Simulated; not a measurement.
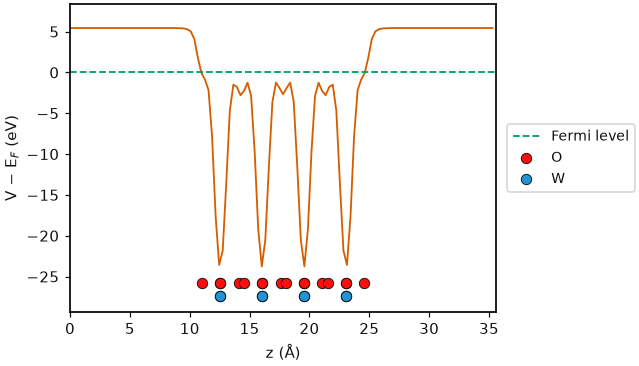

Plane-averaged electrostatic potential energy of an electron across the slab; circles at the bottom mark the heights of the atoms.

Calculation on a (110) slab cut from WO2 (P4_2/mnm), ended by O planes, 24 atoms in the cell.

Level of theory: DFT PBEsol, scalar-relativistic, plane waves, PAW, no spin polarisation, 13×5×1 k mesh, 420 eV cutoff, Gaussian smearing of 0.1 eV.

What is the work function?

Answer. The work function is 5.44 eV, the same on both faces. The two vacuum levels agree, so the slab has no net dipole along its normal.

How thick are slab and vacuum?

Answer. The outermost atoms are 13.6 Å apart, which leaves 22.0 Å of vacuum in a cell 35.6 Å high.

The atoms aren't at rest in this cell (largest force 4.1 eV/Å), so the relaxed material can differ. Spin-orbit coupling is left out, which matters for W.

Time and hardware: the PBEsol single point behind this (24 atoms in its input) took 54 s on 2 threads of Intel Xeon 6975P-C (Granite Rapids), with a peak memory of 2 GiB. The host was shared with other jobs. The program was a development build.
